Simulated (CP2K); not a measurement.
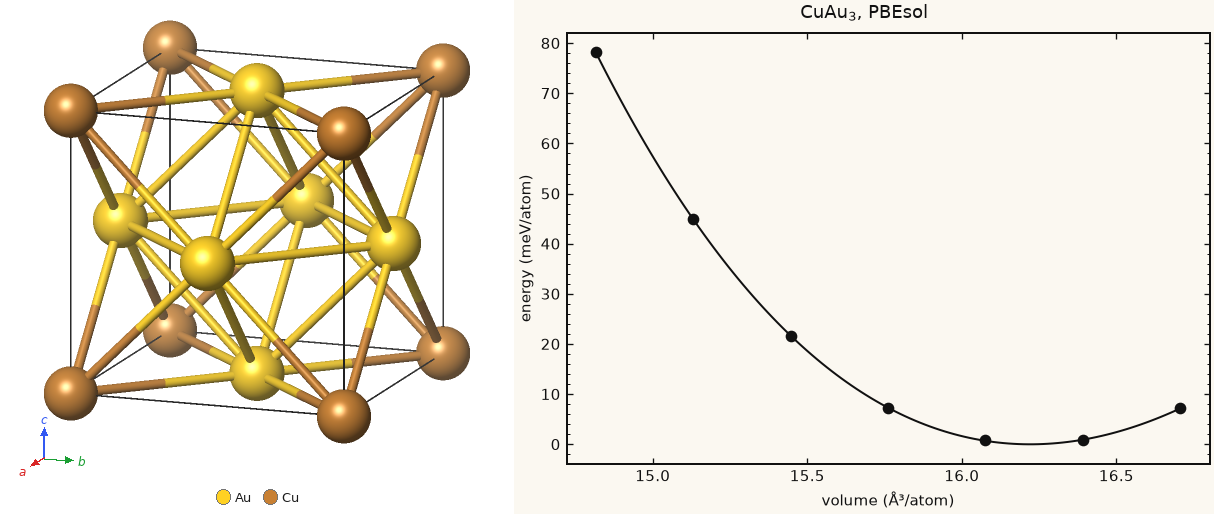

The plot gives the computed energy against volume for CuAu₃, space group Pm-3m (No. 221). The conventional cell is drawn beside the plot.

Cell as given: a = 3.980 Å, b = 3.980 Å, c = 3.980 Å, α = 90.00°, β = 90.00°, γ = 90.00°; 4 atoms.

How it was computed, with CP2K 2026.2: DFT in Gaussian orbitals with a plane-wave density, no spin polarisation; energies at scaled volumes of the given cell, shape and fractions fixed, counted from the fit's minimum, third-order Birch-Murnaghan fit. Level: PBEsol.

k mesh 7×7×7; occupations Fermi–Dirac; smearing width 0.05 eV; potentials GTH PBE with UZH TZVP basis; density cutoff 6803 eV; program settings ngrids 4, basis sets Au TZVP-MOLOPT-PBE-GTH-q11, basis sets Cu TZVP-MOLOPT-PBE-GTH-q11, cutoff ry 500 Ry, rel cutoff ry 60 Ry.

> How stiff is the solid, and where is its volume at rest?

A third-order Birch–Murnaghan fit gives V0 = 16.22 Å³/atom, B0 = 168 GPa and B′ = 5.7.

Limits of the calculation: spin-orbit coupling left out, heavy elements.

The computed values:

```csv
volume (Å³/atom),energy (meV/atom)
14.82,78.19
15.13,44.87
15.45,21.65
15.76,7.31
16.08,0.80
16.39,0.78
16.71,7.22
```

Run time: the PBEsol equation of state behind this (4 atoms in its input) took 11 min of wall time on 3 threads of Arm Neoverse V1. The host was shared with other jobs, which can slow a run.
